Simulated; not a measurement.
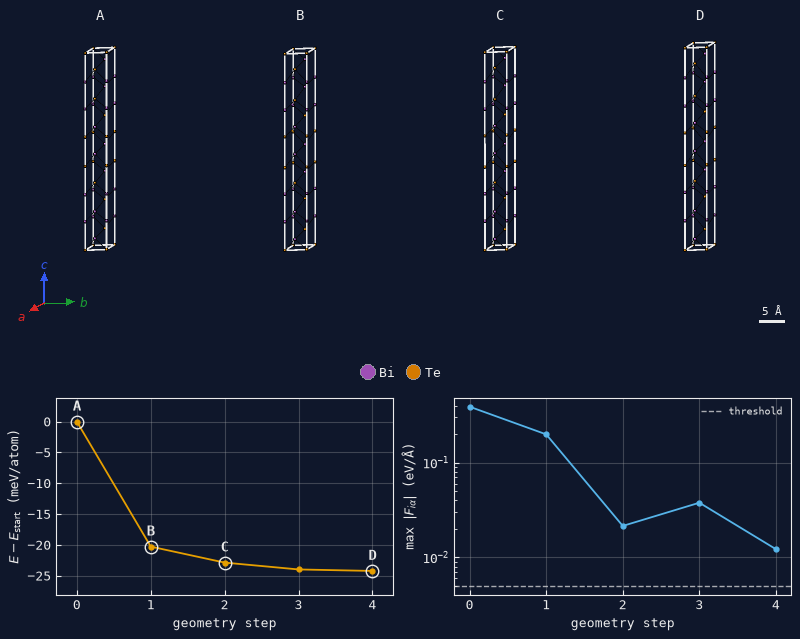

Frames of a relaxation of solid Bi₄Te₃ (set up in R-3m), marked on the history of the run. A ball-and-stick model of the conventional cell (3 times the calculation's cell), seen slightly off an axis. Lengths and directions refer to the drawn axes.

Level of theory: DFT PBE, scalar-relativistic, plane waves, PAW. (plane-wave cutoff 420 eV; k-point mesh 12 × 12 × 12; occupations gaussian; smearing width 0.01 eV; no spin polarisation; cell and atoms relaxed; force threshold 0.005 eV/Å; at most 80 steps)

Question: Describe the path.

Answer: The run was cut off at its time limit before it had confirmed the relaxation, so the last structure need not be the relaxed one. The largest moves relative to the cell, 0.27 Å, are those of Te atoms. Largest moves by element: Te 0.27 Å, Bi 0.16 Å. Cell: a = b 4.451 → 4.508 Å (+1.3 %), c 41.888 → 42.995 Å (+2.6 %). Volume +5.3 %. Near-neighbour distances that change, for instance: Bi–Te 3.404 → 3.692 Å, Bi–Te 3.328 → 3.290 Å, Bi–Bi 3.099 → 3.085 Å, Bi–Te 3.119 → 3.112 Å. Bond angles that change, for instance: Te–Bi–Te 83.9° → 86.5°, Bi–Te–Bi 96.1° → 93.5°, Bi–Te–Bi 83.9° → 86.5°. The space group stays R-3m (No. 166). After 4 geometry steps the energy has fallen by 24.2 meV per atom. Largest force component: 0.39 eV/Å at the start, 0.012 eV/Å at the end. Pressure: 0.97 GPa at the start and −0.02 GPa at the end. Cost: 12 min on 2 threads of Arm Neoverse V1, with other jobs on the host, peak memory 1.9 GiB. From step 0 to 1: Te atoms move most (0.19 Å), volume +3.9 %, energy −20.3 meV per atom. From step 1 to 2: Bi atoms move most (0.03 Å), volume +0.3 %, energy −2.6 meV per atom. From step 2 to 4: Te atoms move most (0.04 Å), volume +1.1 %, energy −1.4 meV per atom.
